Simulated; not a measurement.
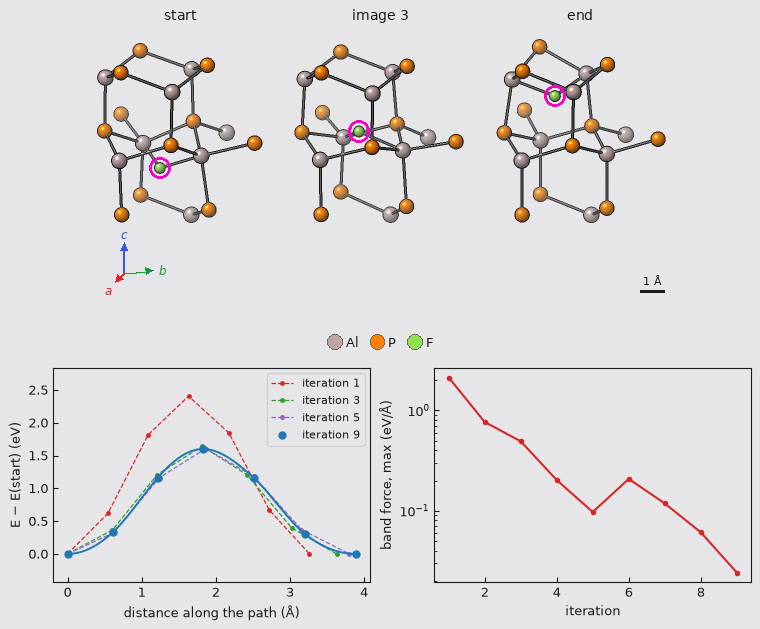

A search for the minimum-energy path of a defect cell of composition Al16P16F (cell charge −1) (33 atoms in the cell) by the nudged elastic band. Images are numbered from 0 (start) to 6 (end). The plot follows the band through its iterations. Style: ball-and-stick. Shown: the atoms within 4.6 Å of the middle of the path, slightly off an axis. The moving atom is ringed, with any periodic copies. Bonds to atoms that aren't drawn are left out.

Level of theory: DFT PBEsol, scalar-relativistic, plane waves, PAW. Set-up: plane-wave cutoff 420 eV; k-point mesh 2 × 2 × 2; Gaussian smearing 0.02 eV; 5 movable images; climbing image.

### How did the profile develop, and is the result final?

The run is converged, with reservations. The band converged in 9 iterations. The largest component of the band force went from 2.1 to 0.024 eV/Å. The climbing image converged on the top of the path. Its curvatures weren't checked. The first iteration put the highest image at 2.40 eV. The barrier is about 1.60 eV in both directions, with image 3 at the top; the ends have the same energy.

Limits of the set-up: the periodic images lie only 7.7 Å apart, so the values are limited by the cell's size; the cell is charged, on a uniform background, and energies carry no finite-size correction.

The run took 7.7 min on 4 threads of Arm Neoverse V2, on a shared host, peak memory 3 GiB.
